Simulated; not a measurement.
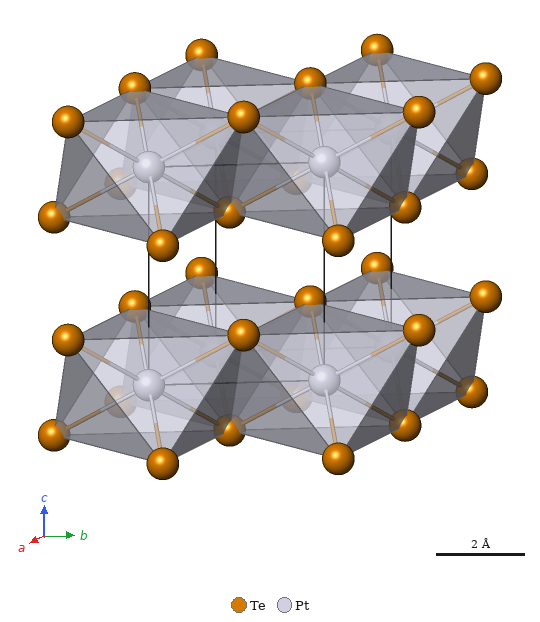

*The input geometry (polyhedral view of the cell of the calculation, seen slightly off an axis; polyhedra are completed across the faces of the cell). An atom can appear more than once, as a periodic image.*

## Run report: PtTe2, single-point calculation

System: PtTe2 (3 atoms in the cell).
Method: DFT, PBE, plane waves, PAW, no spin polarisation.

The structure derives from an entry of the Crystallography Open Database.

What the program printed
```
Engine: dft, aarch64-unknown-linux-gnu
Pseudopotentials: kind: paw
Pseudopotential: Te, paw, valence charge 16, recommended cutoff 420 eV (normal), Te.paw
Pseudopotential: Pt, paw, valence charge 18, recommended cutoff 420 eV (normal), Pt.paw
Functional definition: PBE
  parameter kappa = 0.804
  parameter beta = 0.06672455060314922
  exchange = pbe_x(kappa = kappa, mu = beta*pi^2/3)
  correlation = pbe_c(beta = beta)
Crystal: 3 atoms, lattice volume = 72.871 Å³
Basis set: ecut = 420 eV, 1409 PW (Γ), exchange–correlation on 60×60×72 points (8 copies of the dense FFT grid, shifted against one another)
Bands: 29, of which v1, the nominal top of the filled ones, is band 25 counted from 1 (24 counted from 0)
Symmetry: 12 space group operations
Space group: P-3m1 (ITA 164), of the structure as read, at distance tolerance 4.2e-5 Å
k-points: 50 of 384
Non-local potential: Te, projectors of the file, l = 0: 2, l = 1: 2, l = 2: 2, l = 3: 2
Non-local potential: Pt, projectors of the file, l = 0: 3, l = 1: 2, l = 2: 2, l = 3: 1
PAW form: soft (Blöchl's): semilocal exchange-correlation on the pseudo side does not see the compensation charge
PAW one-centre angular grid: Te, 590 points (default); XC on 64 Gauss nodes
PAW one-centre angular grid: Pt, 590 points (default); XC on 64 Gauss nodes
Initial density: superposition of atomic densities (neutral atoms: chi_scale 0, normalization atom), corrected by the library's trained network
Initial wavefunctions: pseudopotential atomic-orbital guess
Functional: x = pbe(κ = 0.804, μ = 0.2195149727645171), c = pbe(β = 0.06672455060314922)
SCF iter   1: F=—  HF=-26484.060074 eV  |F-HF|=—  |Δ(HF+E_count)|=         —  Δρ=3.19e-3  dr2=7.00e-3  ethr=1.77e-3  ⟨swp⟩=6.2  Hψ=6218  notcnv=0
preconditioner: auto → LDOS  [metal: Δε(μ)=0.011 eV  Ē_g=8.204 eV  σ=0.050 eV  W_gap=0.12  n_scr=22 (ndim 8)  ℏωp=20.4 eV  f_vac=0.010  D(μ)=1.30/eV (n_scr^D=8)  β→1.0]
SCF iter   2: F=—  HF=-26484.060705 eV  |F-HF|=—  |Δ(HF+E_count)|=   6.31e-4  Δρ=1.85e-3  dr2=4.16e-3  ethr=1.40e-5  ⟨swp⟩=2.0  Hψ=3248  notcnv=0  defer=3
preconditioner: auto → Resta (q_TF=auto, 2.562 Å⁻¹)  ε∞=7.2  [insulator: Δε(μ)=0.101 eV  Ē_g=8.208 eV  σ=0.050 eV  W_gap=0.50  n_scr=22 (ndim 8)  ℏωp=20.4 eV  f_vac=0.009  D(μ)=1.32/eV (n_scr^D=8)  ε∞_Penn≈7.2  β→0.5]
SCF iter   3: F=—  HF=-26484.059302 eV  |F-HF|=—  |Δ(HF+E_count)|=   1.40e-3  Δρ=4.98e-4  dr2=8.71e-5  ethr=8.31e-6  ⟨swp⟩=2.0  Hψ=2526  notcnv=0  defer=3
SCF iter   4: F=—  HF=-26484.059365 eV  |F-HF|=—  |Δ(HF+E_count)|=   6.34e-5  Δρ=2.23e-4  dr2=1.75e-5  ethr=1.74e-7  ⟨swp⟩=2.0  Hψ=1895  notcnv=0  defer=3
SCF iter   5: F=—  HF=-26484.059392 eV  |F-HF|=—  |Δ(HF+E_count)|=   2.64e-5  Δρ=3.38e-5  dr2=1.14e-6  ethr=3.50e-8  ⟨swp⟩=2.0  Hψ=1996  notcnv=0  defer=3
SCF iter   6: F=-26484.059393 eV  HF=-26484.059393 eV  |F-HF|=3.90e-8  |Δ(HF+E_count)|=   1.03e-6  Δρ=8.15e-6  dr2=7.64e-8  ethr=2.00e-10  ⟨swp⟩=3.4  Hψ=6155  notcnv=0
SCF 1 converged in 6 iterations: F = -26484.059393 eV  dr2 = 7.64e-8
  greatest PAW one-centre occupation: 1.000 electrons in one spin orbital (limit 2), on the Pt atom at site 2 (counted from 0), in its partial waves of l = 0
SCF converged after 6 iterations
Free energy (F): -26484.059393 eV
Harris-Foulkes:  -26484.059393 eV  (|F-HF|=3.90e-8)
Internal energy: -26484.057778 eV  (E = F + TS)
E sigma→0 (E₀):  -26484.058586 eV
Entropy (-TS):   -0.001615 eV (-0.538 meV/atom)
Fermi energy:    13.893762 eV
--- Per-component energies (eV) ---
  E_band       = -691.270975
  E_kinetic    = 1001.342440
  E_local      = -4372.271443  (includes V_loc(G=0)·N_el)
  E_nonlocal   = -421.380166
  E_hartree    = 2331.878423
  E_xc         = -511.864923
  E_vxc        = -513.209116  (∫ρ·V_xc dr)
  E_paw        = -18779.293465  (= ΣΔE_a)
  E_vpaw       = -1049.503531  (= ΣTr[D̂ρ^β])
  E_aug_tail   = -0.000143  (compensation charges beyond the density's cutoff)
  E_ewald      = -5732.468501
  E_smearing   = -0.001615  (= −TS)
  E_closure    = 0.000000  (closes the sum)
  Σ components = -26484.059393   (vs F -26484.059393, Δ=0.00e0)
--- Forces (eV/Å), atoms counted from 1 ---
  atom   1  Te     0.00000000     0.00000000    -0.00494184
  atom   2  Te    -0.00000000     0.00000000     0.00494184
  atom   3  Pt     0.00000000    -0.00000000     0.00000000
  max |Σ_I F_I| component: 4.34e-19 eV/Å
--- Stress (GPa, compression-positive) ---
        3.364833      -0.000000       0.000000
       -0.000000       3.364833       0.000000
        0.000000       0.000000       3.325791
  P = ⅓ Tr σ = 3.3518 GPa (33.518 kbar)
```

The run was set up as follows.

Input file
```yaml
crystal:
  lattice:
    - [4.0597560715, -2.916735016393e-11, 2.049095353027e-19]
    - [-2.029878035725, 3.515851891102, 5.598232613831e-19]
    - [2.658010219884e-19, 9.919829187073e-19, 5.105334681799]
  atoms:
    - { symbol: Te, position: [0.3333333333333, 0.6666666666667, 0.2657259878202] }
    - { symbol: Te, position: [0.6666666666667, 0.3333333333333, 0.7342740121798] }
    - { symbol: Pt, position: [1.68686299334e-34, 3.612978209331e-35, 1.10944212007e-19] }
basis:
  ecutwfc: 420
  ecutrho_ratio: 4
kpoints:
  mp_grid: { grid: [8, 8, 6] }
hamiltonian:
  xc: pbe
scf:
  occupations: { method: gaussian, width: 0.05 }
  algorithm: density_mixing
output:
  forces: true
  stress: true
```

Run as:
```bash
dft run input.yaml --threads 4 --pin off --max-ram 8192MiB --backend cpu --events-out ev --progress --plain --runs-dir out
```

Key numbers

| quantity | value |
| --- | --- |
| outcome | converged |
| space group (tolerance 0.01 Å) | P-3m1 (164) |
| electrons treated | 50 |
| free energy | −26484.0594 eV |
| Fermi energy | 13.894 eV |
| pressure | 3.35 GPa |
| largest force (length of the vector) | 0.005 eV/Å |
| hardware | 4 threads of Arm Neoverse V2, 24 GiB of memory available, shared host |
| wall time | 1.1 s (CPU time 4.1 s) |
| peak memory | 0.41 GiB |

Remarks

Settings noted for this run: scf.algorithm = "density_mixing". Spin–orbit coupling is left out, which matters for Pt.
